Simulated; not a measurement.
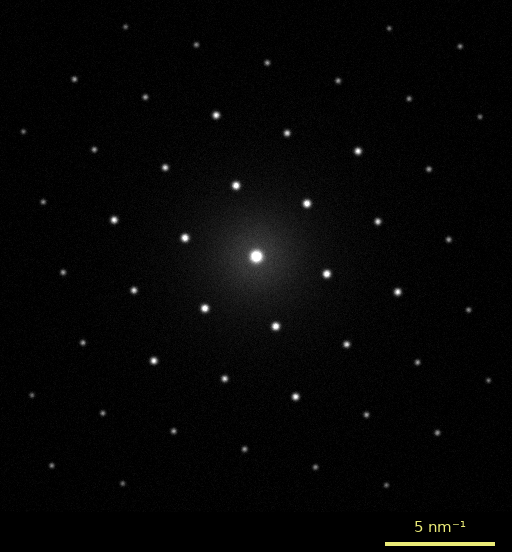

Simulated selected-area electron diffraction pattern (300 kV, kinematic approximation, thin crystal, B = 0.8 Å² for all atoms).

Phase: BaZrO₃, space group Pm-3m (No. 221), a = 4.21 Å. Structure: the geometry relaxed with DFT, PAW plane waves, r2scan, spin-orbit.

```cif
data_structure
_symmetry_space_group_name_H-M 'Pm-3m'
_symmetry_Int_Tables_number 221
_cell_length_a 4.2050
_cell_length_b 4.2050
_cell_length_c 4.2050
_cell_angle_alpha 90.000
_cell_angle_beta 90.000
_cell_angle_gamma 90.000
_cell_volume 74.36
loop_
_atom_site_label
_atom_site_type_symbol
_atom_site_symmetry_multiplicity
_atom_site_Wyckoff_symbol
_atom_site_fract_x
_atom_site_fract_y
_atom_site_fract_z
_atom_site_occupancy
O1 O 3 c 0.00000 0.50000 0.50000 1
Ba1 Ba 1 a 0.00000 0.00000 0.00000 1
Zr1 Zr 1 b 0.50000 0.50000 0.50000 1
```

Determine the zone axis from the geometry of the pattern.

Answer. The spots form a hexagonal net with both shortest vectors at d = 2.97 Å, 60.0° apart. They index as -1 1 0 and -1 0 1, so the zone axis is [111] (or an equivalent direction of <111>).

Timing: the run behind this (5 atoms in its input) took 1.9 min of wall time on 2 threads (processor not recorded). The command was `dft run input.yaml --threads 2 --pin off --max-ram 3584MiB --backend cpu --events-out ev --progress --plain --runs-dir out`. The program was a development build.
